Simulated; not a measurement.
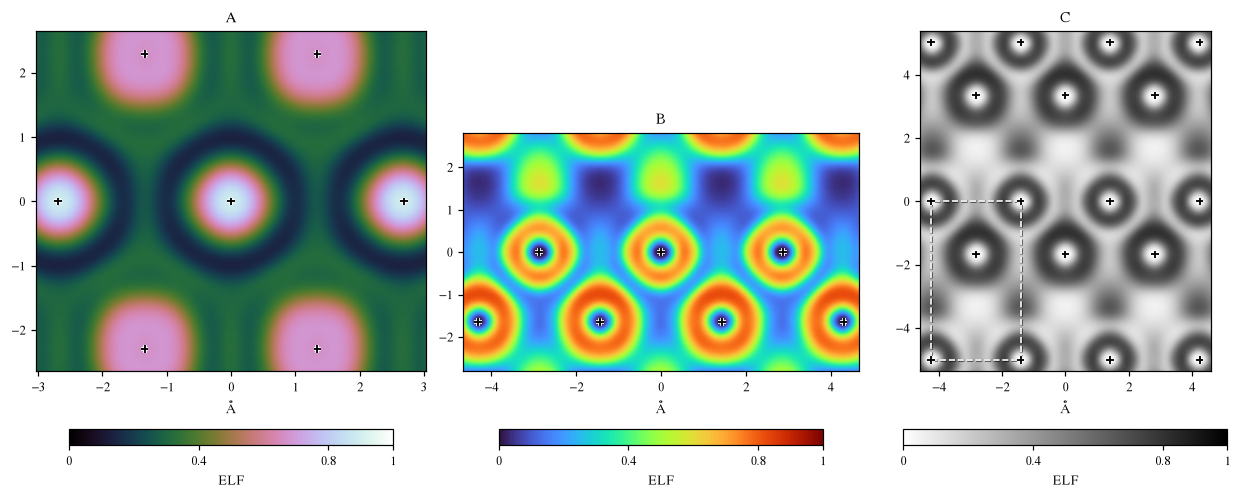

The electron localisation function of 3 systems, each on a plane through atoms (crosses mark nuclei in the plane).

Theory: DFT PBEsol, scalar-relativistic, plane waves, PAW.

System 1: FePt, the (101) plane of the conventional cell. Space group P4/mmm; spin-polarised.

System 2: WN, the (110) plane of the conventional cell. Space group P-6m2; computed without spin polarisation.

```
CELL_PARAMETERS angstrom
2.84358 0.00000 0.00000
-1.42179 2.46262 0.00000
0.00000 0.00000 2.87318
ATOMIC_POSITIONS crystal
W 0.33333 0.66667 0.50000
N 0.00000 0.00000 0.00000
```

System 3: WC, the (110) plane of the conventional cell. Space group P-6m2.

Match each panel to its system.

Answer. Panel A is system 1, FePt: the plane holds Fe and Pt. Fe–Pt (2.66 Å): the ELF is about 0.30 at the midpoint. Panel B is system 2, WN: the plane holds W and N. W–N (2.18 Å): the ELF peaks at about 0.80 in the valence shell of N, 0.7 Å from its nucleus, and is about 0.25 at the midpoint. Panel C is system 3, WC: the plane holds W and C. W–C (2.19 Å): the ELF peaks at about 0.80 in the valence shell of C, 0.7 Å from its nucleus, and is about 0.30 at the midpoint.

Timing: 3 timed runs behind this (inputs of 2 atoms) took 53 to 78 s of wall time each, on one thread of Arm Neoverse V1. Among them: PBEsol single point, 53 s; PBEsol cell relaxation, 78 s. The times give a sense of scale, and aren't a controlled comparison. The hosts were shared, and the program was a development build.
